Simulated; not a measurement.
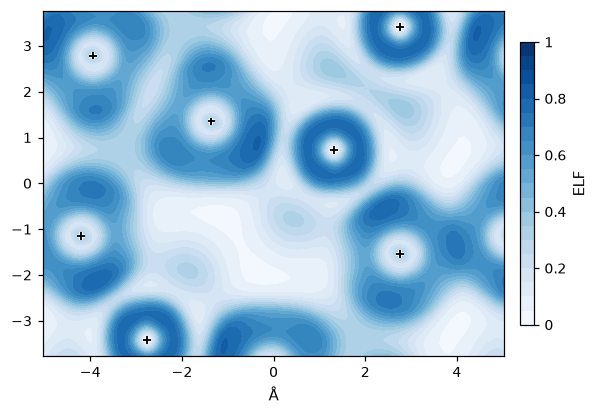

The electron localisation function on a plane through atoms (crosses mark nuclei in the plane).

Computed with an electronic-structure code, DFT, PBE, plane waves, PAW.

Candidates:
A. NbAs2, a = 9.37 Å, b = 3.42 Å, c = 7.84 Å, α = 90.00°, β = 119.49°, γ = 90.00°. Space group C2/m; started from the measured structure prototype, which need not be the ambient phase.
B. Ba2ZnSb2, a = 7.24 Å, b = 14.25 Å, c = 7.01 Å, α = 90.00°, β = 90.00°, γ = 90.00°. Space group Ibam; started from the measured structure prototype, which need not be the ambient phase.
C. WO2, a = 4.99 Å, b = 4.99 Å, c = 2.71 Å, α = 90.00°, β = 90.00°, γ = 90.00°. Space group P4₂/mnm; started from the measured structure prototype, which need not be the ambient phase.

> Which system is this?

Candidate A: NbAs2 on the (010) plane of the conventional cell, which holds Nb and As. Nb–As (2.69 Å): the ELF is about 0.55 at the midpoint. Nb–As (2.69 Å): the ELF is about 0.55 at the midpoint.

Wall times: PBE relaxation (6 atoms), 19 s; PBE band structure (2 runs, 6 to 10 atoms), 12 to 69 s each. They ran on 2 threads of AMD EPYC 7R13 (Zen 3). This isn't a like-for-like benchmark. The hosts were shared with other jobs. The program was a development build.
